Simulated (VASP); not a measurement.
**GaP: optical-spectrum calculation (part 3 of 4)**

Continued. System: GaP (F-43m, 2 atoms in the cell). Method: Kohn-Sham DFT of a periodic cell, PBEsol with D3(BJ), spin-orbit coupling, VASP PAW PBE potentials, materialsproject, no spin polarisation (VASP 6.6.1); cutoff 800 eV, 6×6×6 k-mesh, Gaussian smearing of 0.1 eV. The structure derives from an entry of the Crystallography Open Database.

Geometry of the input (Å; fractional positions):
```
0.0000  2.7252  2.7252
2.7252  0.0000  2.7252
2.7252  2.7252  0.0000
Ga 0.0000  0.0000  0.0000
P  0.7500  0.7500  0.7500
```

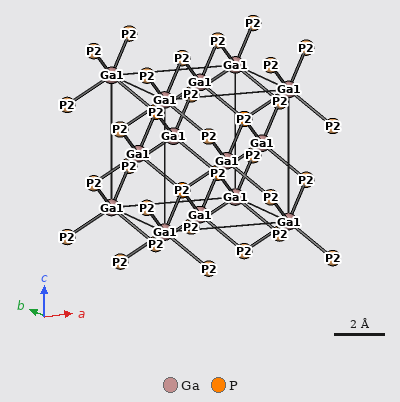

The structure as given in the input (ball-and-stick view of the cell 4 times as large as that of the calculation, set on its symmetry axes, seen slightly off an axis; neighbours outside the cell are drawn fainter; atoms are numbered from 1 in the order of the input).

**Parts of OUTCAR, continued**
```
  frequency dependent IMAGINARY DIELECTRIC FUNCTION (independent particle, no local field effects) current-current
     E(ev)      X         Y         Z        XY        YZ        ZX
  --------------------------------------------------------------------------------------------------------------
     0.00000    40.19701    40.19701    40.19701    -0.00000     0.00000     0.00000
     0.65457     4.37285     4.37285     4.37285    -0.00000     0.00000     0.00000
     1.30914     3.27528     3.27528     3.27528    -0.00000     0.00000     0.00000
     1.96372     4.49411     4.49411     4.49411    -0.00000     0.00000     0.00000
     2.61829    31.13350    31.13350    31.13350     0.00000     0.00000     0.00000
     3.27286     4.76965     4.76965     4.76965    -0.00000    -0.00000     0.00000
     3.92743    22.52116    22.52116    22.52116    -0.00000     0.00000     0.00000
     4.58200    16.01936    16.01936    16.01936    -0.00000    -0.00000     0.00000
     5.23657     5.77998     5.77998     5.77998    -0.00000     0.00000     0.00000
     5.89115     7.58166     7.58166     7.58166     0.00000    -0.00000    -0.00000
     6.54572     6.25904     6.25904     6.25904     0.00000    -0.00000     0.00000
     7.20029     6.18740     6.18740     6.18740     0.00000    -0.00000     0.00000
     7.85486     3.06420     3.06420     3.06420    -0.00000    -0.00000    -0.00000
     8.50943     2.41136     2.41136     2.41136     0.00000    -0.00000    -0.00000
     9.16401     1.19732     1.19732     1.19732     0.00000    -0.00000    -0.00000
     9.81858     1.63076     1.63076     1.63076     0.00000    -0.00000    -0.00000
    10.47315     0.96456     0.96456     0.96456     0.00000    -0.00000    -0.00000
    11.12772     0.84885     0.84885     0.84885    -0.00000     0.00000     0.00000
    11.78229     0.58076     0.58076     0.58076    -0.00000     0.00000    -0.00000
    12.43686     0.55470     0.55470     0.55470    -0.00000    -0.00000    -0.00000
    13.09144     0.29965     0.29965     0.29965    -0.00000    -0.00000    -0.00000
    13.74601     0.33918     0.33918     0.33918    -0.00000    -0.00000     0.00000
    14.40058     0.27812     0.27812     0.27812    -0.00000    -0.00000    -0.00000
    15.05515     0.34762     0.34762     0.34762     0.00000     0.00000    -0.00000
    15.70972     0.13832     0.13832     0.13832     0.00000     0.00000    -0.00000
    16.36430     0.16741     0.16741     0.16741     0.00000    -0.00000    -0.00000
    17.01887     0.20817     0.20817     0.20817     0.00000    -0.00000    -0.00000
    17.67344     0.17606     0.17606     0.17606     0.00000     0.00000    -0.00000
    18.32801     0.20234     0.20234     0.20234     0.00000    -0.00000    -0.00000
    18.98258     0.30288     0.30288     0.30288    -0.00000    -0.00000    -0.00000
    19.63716     0.22044     0.22044     0.22044     0.00000    -0.00000    -0.00000
    20.29173     0.18283     0.18283     0.18283    -0.00000     0.00000    -0.00000
    20.94630     0.10300     0.10300     0.10300    -0.00000    -0.00000     0.00000
    21.60087     0.14377     0.14377     0.14377     0.00000     0.00000    -0.00000
    22.25544     0.17324     0.17324     0.17324    -0.00000     0.00000    -0.00000
    22.91001     0.13223     0.13223     0.13223    -0.00000     0.00000    -0.00000
    23.56459     0.10753     0.10753     0.10753    -0.00000     0.00000    -0.00000
    24.21916     0.06451     0.06451     0.06451     0.00000    -0.00000    -0.00000
    24.87373     0.07988     0.07988     0.07988     0.00000    -0.00000     0.00000
    25.52830     0.08662     0.08662     0.08662    -0.00000     0.00000    -0.00000
    26.18287     0.12492     0.12492     0.12492    -0.00000    -0.00000    -0.00000
    26.83745     0.10745     0.10745     0.10745    -0.00000    -0.00000    -0.00000
    27.49202     0.14859     0.14859     0.14859     0.00000    -0.00000     0.00000
    28.14659     0.11160     0.11160     0.11160     0.00000     0.00000     0.00000
    28.80116     0.09461     0.09461     0.09461     0.00000     0.00000     0.00000
    29.45573     0.05176     0.05176     0.05176     0.00000    -0.00000     0.00000
    30.11030     0.05993     0.05993     0.05993    -0.00000    -0.00000    -0.00000
    30.76488     0.06411     0.06411     0.06411     0.00000    -0.00000    -0.00000
    31.41945     0.10717     0.10717     0.10717    -0.00000     0.00000    -0.00000
    32.07402     0.10758     0.10758     0.10758     0.00000     0.00000    -0.00000
    32.72859     0.07246     0.07246     0.07246    -0.00000     0.00000     0.00000
    33.38316     0.06882     0.06882     0.06882    -0.00000     0.00000     0.00000
    34.03774     0.05789     0.05789     0.05789    -0.00000    -0.00000     0.00000
    34.69231     0.04140     0.04140     0.04140    -0.00000    -0.00000    -0.00000
    35.34688     0.04877     0.04877     0.04877    -0.00000     0.00000    -0.00000
    36.00145     0.08265     0.08265     0.08265     0.00000    -0.00000    -0.00000
    36.65602     0.04960     0.04960     0.04960     0.00000     0.00000     0.00000
    37.31059     0.05916     0.05916     0.05916     0.00000    -0.00000    -0.00000
    37.96517     0.06803     0.06803     0.06803     0.00000     0.00000     0.00000
    38.61974     0.05926     0.05926     0.05926     0.00000     0.00000     0.00000
    39.27431     0.06301     0.06301     0.06301     0.00000    -0.00000     0.00000
    39.92888     0.04453     0.04453     0.04453     0.00000     0.00000    -0.00000
    40.58345     0.06154     0.06154     0.06154     0.00000    -0.00000    -0.00000
    41.23803     0.03767     0.03767     0.03767    -0.00000    -0.00000    -0.00000
    41.89260     0.05735     0.05735     0.05735     0.00000     0.00000    -0.00000
    42.54717     0.04938     0.04938     0.04938     0.00000    -0.00000    -0.00000
    43.20174     0.03015     0.03015     0.03015    -0.00000    -0.00000    -0.00000
    43.85631     0.06343     0.06343     0.06343    -0.00000    -0.00000    -0.00000
    44.51088     0.08684     0.08684     0.08684    -0.00000    -0.00000    -0.00000
    45.16546     0.10033     0.10033     0.10033     0.00000     0.00000    -0.00000
    45.82003     0.05828     0.05828     0.05828    -0.00000    -0.00000    -0.00000
    46.47460     0.03488     0.03488     0.03488    -0.00000     0.00000     0.00000
    47.12917     0.04480     0.04480     0.04480     0.00000    -0.00000     0.00000
    47.78374     0.03663     0.03663     0.03663    -0.00000    -0.00000    -0.00000
    48.43832     0.02573     0.02573     0.02573     0.00000     0.00000    -0.00000
    49.09289     0.02211     0.02211     0.02211    -0.00000    -0.00000    -0.00000
    49.74746     0.01238     0.01238     0.01238    -0.00000     0.00000     0.00000
    50.40203     0.00375     0.00375     0.00375     0.00000    -0.00000    -0.00000
    51.05660     0.00260     0.00260     0.00260     0.00000    -0.00000     0.00000
    51.71118     0.00180     0.00180     0.00180     0.00000    -0.00000    -0.00000
    52.36575     0.00042     0.00042     0.00042     0.00000    -0.00000    -0.00000
    53.02032     0.00030     0.00030     0.00030     0.00000    -0.00000    -0.00000
    53.67489     0.00024     0.00024     0.00024     0.00000    -0.00000    -0.00000
    54.32946     0.00019     0.00019     0.00019     0.00000    -0.00000    -0.00000
    54.98403     0.00016     0.00016     0.00016     0.00000    -0.00000    -0.00000
    55.63861     0.00014     0.00014     0.00014     0.00000    -0.00000    -0.00000
    56.29318     0.00012     0.00012     0.00012     0.00000    -0.00000    -0.00000
    56.94775     0.00010     0.00010     0.00010     0.00000    -0.00000    -0.00000
    57.60232     0.00009     0.00009     0.00009     0.00000    -0.00000    -0.00000
    58.25689     0.00008     0.00008     0.00008     0.00000    -0.00000    -0.00000
    58.91147     0.00007     0.00007     0.00007     0.00000    -0.00000    -0.00000
    59.56604     0.00006     0.00006     0.00006     0.00000    -0.00000    -0.00000
    60.22061     0.00006     0.00006     0.00006     0.00000    -0.00000    -0.00000
    60.87518     0.00005     0.00005     0.00005     0.00000    -0.00000    -0.00000
    61.52975     0.00005     0.00005     0.00005     0.00000    -0.00000    -0.00000
    62.18432     0.00004     0.00004     0.00004     0.00000    -0.00000    -0.00000
    62.83890     0.00004     0.00004     0.00004     0.00000    -0.00000    -0.00000
    63.49347     0.00004     0.00004     0.00004     0.00000    -0.00000    -0.00000
    64.14804     0.00003     0.00003     0.00003     0.00000    -0.00000    -0.00000
    64.80261     0.00003     0.00003     0.00003     0.00000    -0.00000    -0.00000

  frequency dependent      REAL DIELECTRIC FUNCTION (independent particle, no local field effects) current-current
     E(ev)        X           Y           Z          XY          YZ          ZX
  --------------------------------------------------------------------------------------------------------------
     0.00000    14.10171    14.10171    14.10171    -0.00000     0.00000     0.00000
     0.65457    14.64764    14.64764    14.64764    -0.00000     0.00000     0.00000
     1.30914    17.07411    17.07411    17.07411    -0.00000     0.00000     0.00000
     1.96372    16.31979    16.31979    16.31979    -0.00000     0.00000     0.00000
     2.61829    29.10079    29.10079    29.10079     0.00000    -0.00000     0.00000
     3.27286    12.37076    12.37076    12.37076    -0.00000    -0.00000     0.00000
     3.92743    19.52876    19.52876    19.52876     0.00000     0.00000     0.00000
     4.58200   -21.68316   -21.68316   -21.68316     0.00000     0.00000    -0.00000
     5.23657    -6.38760    -6.38760    -6.38760     0.00000     0.00000    -0.00000
     5.89115    -4.84048    -4.84048    -4.84048     0.00000    -0.00000    -0.00000
     6.54572    -3.14184    -3.14184    -3.14184    -0.00000    -0.00000    -0.00000
     7.20029    -4.87024    -4.87024    -4.87024    -0.00000    -0.00000    -0.00000
     7.85486    -5.68126    -5.68126    -5.68126    -0.00000    -0.00000    -0.00000
     8.50943    -5.10404    -5.10404    -5.10404     0.00000    -0.00000    -0.00000
     9.16401    -2.32253    -2.32253    -2.32253    -0.00000     0.00000    -0.00000
     9.81858    -1.56564    -1.56564    -1.56564    -0.00000    -0.00000    -0.00000
    10.47315    -2.11585    -2.11585    -2.11585     0.00000     0.00000     0.00000
    11.12772    -1.28254    -1.28254    -1.28254     0.00000     0.00000    -0.00000
    11.78229    -1.58785    -1.58785    -1.58785    -0.00000    -0.00000     0.00000
    12.43686    -1.03268    -1.03268    -1.03268     0.00000     0.00000    -0.00000
    13.09144    -0.68664    -0.68664    -0.68664     0.00000     0.00000    -0.00000
    13.74601    -0.70435    -0.70435    -0.70435     0.00000     0.00000    -0.00000
    14.40058    -0.50498    -0.50498    -0.50498     0.00000     0.00000    -0.00000
    15.05515    -0.36340    -0.36340    -0.36340     0.00000     0.00000    -0.00000
    15.70972    -0.20970    -0.20970    -0.20970     0.00000     0.00000    -0.00000
    16.36430    -0.00494    -0.00494    -0.00494     0.00000     0.00000    -0.00000
    17.01887     0.07729     0.07729     0.07729     0.00000     0.00000    -0.00000
    17.67344     0.09978     0.09978     0.09978     0.00000     0.00000    -0.00000
    18.32801     0.24023     0.24023     0.24023     0.00000    -0.00000    -0.00000
    18.98258     0.22793     0.22793     0.22793     0.00000     0.00000    -0.00000
    19.63716     0.20673     0.20673     0.20673     0.00000     0.00000    -0.00000
    20.29173     0.27713     0.27713     0.27713     0.00000     0.00000    -0.00000
    20.94630     0.31511     0.31511     0.31511     0.00000     0.00000    -0.00000
    21.60087     0.43414     0.43414     0.43414     0.00000     0.00000    -0.00000
    22.25544     0.41466     0.41466     0.41466     0.00000     0.00000     0.00000
    22.91001     0.41898     0.41898     0.41898     0.00000     0.00000    -0.00000
    23.56459     0.46609     0.46609     0.46609     0.00000    -0.00000    -0.00000
    24.21916     0.49830     0.49830     0.49830     0.00000    -0.00000    -0.00000
    24.87373     0.57679     0.57679     0.57679     0.00000     0.00000    -0.00000
    25.52830     0.58395     0.58395     0.58395     0.00000    -0.00000    -0.00000
    26.18287     0.61513     0.61513     0.61513     0.00000    -0.00000    -0.00000
    26.83745     0.59915     0.59915     0.59915     0.00000     0.00000    -0.00000
    27.49202     0.64515     0.64515     0.64515     0.00000     0.00000    -0.00000
    28.14659     0.61086     0.61086     0.61086    -0.00000    -0.00000    -0.00000
    28.80116     0.61748     0.61748     0.61748     0.00000    -0.00000    -0.00000
    29.45573     0.64596     0.64596     0.64596    -0.00000     0.00000    -0.00000
    30.11030     0.67505     0.67505     0.67505     0.00000     0.00000    -0.00000
    30.76488     0.71695     0.71695     0.71695     0.00000     0.00000    -0.00000
    31.41945     0.72261     0.72261     0.72261     0.00000     0.00000    -0.00000
    32.07402     0.68801     0.68801     0.68801    -0.00000     0.00000    -0.00000
    32.72859     0.69169     0.69169     0.69169     0.00000     0.00000    -0.00000
    33.38316     0.72425     0.72425     0.72425     0.00000    -0.00000    -0.00000
    34.03774     0.72683     0.72683     0.72683     0.00000    -0.00000    -0.00000
    34.69231     0.73937     0.73937     0.73937     0.00000     0.00000    -0.00000
    35.34688     0.77701     0.77701     0.77701     0.00000     0.00000    -0.00000
    36.00145     0.77615     0.77615     0.77615     0.00000    -0.00000    -0.00000
    36.65602     0.75655     0.75655     0.75655     0.00000     0.00000    -0.00000
    37.31059     0.78289     0.78289     0.78289     0.00000     0.00000    -0.00000
    37.96517     0.78050     0.78050     0.78050     0.00000     0.00000    -0.00000
    38.61974     0.77944     0.77944     0.77944     0.00000     0.00000    -0.00000
    39.27431     0.77677     0.77677     0.77677     0.00000     0.00000    -0.00000
    39.92888     0.80006     0.80006     0.80006     0.00000     0.00000    -0.00000
    40.58345     0.81323     0.81323     0.81323    -0.00000    -0.00000    -0.00000
    41.23803     0.81433     0.81433     0.81433     0.00000     0.00000    -0.00000
    41.89260     0.82359     0.82359     0.82359     0.00000    -0.00000    -0.00000
    42.54717     0.81222     0.81222     0.81222    -0.00000    -0.00000    -0.00000
    43.20174     0.84317     0.84317     0.84317     0.00000     0.00000    -0.00000
    43.85631     0.85952     0.85952     0.85952     0.00000    -0.00000    -0.00000
    44.51088     0.83994     0.83994     0.83994     0.00000     0.00000    -0.00000
    45.16546     0.81385     0.81385     0.81385     0.00000     0.00000    -0.00000
    45.82003     0.78347     0.78347     0.78347     0.00000    -0.00000    -0.00000
    46.47460     0.80259     0.80259     0.80259     0.00000     0.00000    -0.00000
    47.12917     0.81128     0.81128     0.81128     0.00000    -0.00000    -0.00000
    47.78374     0.82026     0.82026     0.82026    -0.00000     0.00000    -0.00000
    48.43832     0.81600     0.81600     0.81600     0.00000     0.00000    -0.00000
    49.09289     0.82346     0.82346     0.82346    -0.00000     0.00000    -0.00000
    49.74746     0.82391     0.82391     0.82391     0.00000     0.00000    -0.00000
    50.40203     0.83541     0.83541     0.83541     0.00000     0.00000    -0.00000
    51.05660     0.84678     0.84678     0.84678     0.00000     0.00000    -0.00000
    51.71118     0.85248     0.85248     0.85248     0.00000     0.00000    -0.00000
    52.36575     0.85945     0.85945     0.85945     0.00000     0.00000    -0.00000
    53.02032     0.86518     0.86518     0.86518     0.00000     0.00000    -0.00000
    53.67489     0.87015     0.87015     0.87015     0.00000     0.00000    -0.00000
    54.32946     0.87463     0.87463     0.87463     0.00000     0.00000    -0.00000
    54.98403     0.87874     0.87874     0.87874     0.00000     0.00000    -0.00000
    55.63861     0.88253     0.88253     0.88253     0.00000     0.00000    -0.00000
    56.29318     0.88607     0.88607     0.88607     0.00000     0.00000    -0.00000
    56.94775     0.88939     0.88939     0.88939     0.00000     0.00000    -0.00000
    57.60232     0.89252     0.89252     0.89252     0.00000     0.00000    -0.00000
    58.25689     0.89547     0.89547     0.89547     0.00000     0.00000    -0.00000
    58.91147     0.89827     0.89827     0.89827     0.00000     0.00000    -0.00000
    59.56604     0.90094     0.90094     0.90094     0.00000     0.00000    -0.00000
    60.22061     0.90348     0.90348     0.90348     0.00000     0.00000    -0.00000
    60.87518     0.90590     0.90590     0.90590     0.00000     0.00000    -0.00000
    61.52975     0.90822     0.90822     0.90822     0.00000     0.00000    -0.00000
    62.18432     0.91044     0.91044     0.91044     0.00000     0.00000    -0.00000
    62.83890     0.91256     0.91256     0.91256     0.00000     0.00000    -0.00000
    63.49347     0.91461     0.91461     0.91461     0.00000     0.00000    -0.00000
    64.14804     0.91657     0.91657     0.91657     0.00000     0.00000    -0.00000
    64.80261     0.91846     0.91846     0.91846     0.00000     0.00000    -0.00000

 Spin-Orbit-Coupling matrix elements

 Ion:    1  E_soc:     -0.0118272
 l=   1
     0.0000000    -0.0011121    -0.0011121
    -0.0011121     0.0000000    -0.0011121
    -0.0011121    -0.0011121     0.0000000
 l=   2
     0.0000000    -0.0001752     0.0000000    -0.0001752    -0.0006839
    -0.0001752     0.0000000    -0.0005129    -0.0001752    -0.0001710
     0.0000000    -0.0005129     0.0000000    -0.0005129     0.0000000
    -0.0001752    -0.0001752    -0.0005129     0.0000000    -0.0001710
    -0.0006839    -0.0001710     0.0000000    -0.0001710     0.0000000
 l=   3
     0.0000000     0.0000000     0.0000000     0.0000000     0.0000000     0.0000000     0.0000000
     0.0000000     0.0000000     0.0000000     0.0000000     0.0000000     0.0000000     0.0000000
     0.0000000     0.0000000     0.0000000     0.0000000     0.0000000     0.0000000     0.0000000
     0.0000000     0.0000000     0.0000000     0.0000000     0.0000000     0.0000000     0.0000000
     0.0000000     0.0000000     0.0000000     0.0000000     0.0000000     0.0000000     0.0000000
     0.0000000     0.0000000     0.0000000     0.0000000     0.0000000     0.0000000     0.0000000
     0.0000000     0.0000000     0.0000000     0.0000000     0.0000000     0.0000000     0.0000000

 Ion:    2  E_soc:     -0.0008800
 l=   1
     0.0000000    -0.0001467    -0.0001467
    -0.0001467     0.0000000    -0.0001467
    -0.0001467    -0.0001467     0.0000000
 l=   2
     0.0000000     0.0000000     0.0000000     0.0000000     0.0000000
     0.0000000     0.0000000     0.0000000     0.0000000     0.0000000
     0.0000000     0.0000000     0.0000000     0.0000000     0.0000000
     0.0000000     0.0000000     0.0000000     0.0000000     0.0000000
     0.0000000     0.0000000     0.0000000     0.0000000     0.0000000
 l=   3
     0.0000000     0.0000000     0.0000000     0.0000000     0.0000000     0.0000000     0.0000000
     0.0000000     0.0000000     0.0000000     0.0000000     0.0000000     0.0000000     0.0000000
     0.0000000     0.0000000     0.0000000     0.0000000     0.0000000     0.0000000     0.0000000
     0.0000000     0.0000000     0.0000000     0.0000000     0.0000000     0.0000000     0.0000000
     0.0000000     0.0000000     0.0000000     0.0000000     0.0000000     0.0000000     0.0000000
     0.0000000     0.0000000     0.0000000     0.0000000     0.0000000     0.0000000     0.0000000
     0.0000000     0.0000000     0.0000000     0.0000000     0.0000000     0.0000000     0.0000000

 total charge

# of ion       s       p       d       tot
------------------------------------------
    1        0.862   0.855  10.012  11.729
    2        1.016   1.511   0.000   2.527
--------------------------------------------------
tot          1.878   2.366  10.012  14.256

 magnetization (x)

# of ion       s       p       d       tot
------------------------------------------
    1        0.000   0.000   0.000   0.000
    2        0.000  -0.000   0.000  -0.000
--------------------------------------------------
tot          0.000  -0.000   0.000  -0.000

 magnetization (y)

# of ion       s       p       d       tot
------------------------------------------
    1        0.000  -0.000   0.000  -0.000
    2        0.000   0.000   0.000   0.000
--------------------------------------------------
tot          0.000   0.000   0.000   0.000

 magnetization (z)

# of ion       s       p       d       tot
------------------------------------------
    1       -0.000   0.000   0.000   0.000
    2        0.000   0.000   0.000   0.000
--------------------------------------------------
tot          0.000   0.000   0.000   0.000
```

Command: `mpirun -np 1 vasp_ncl > vasp.out`.
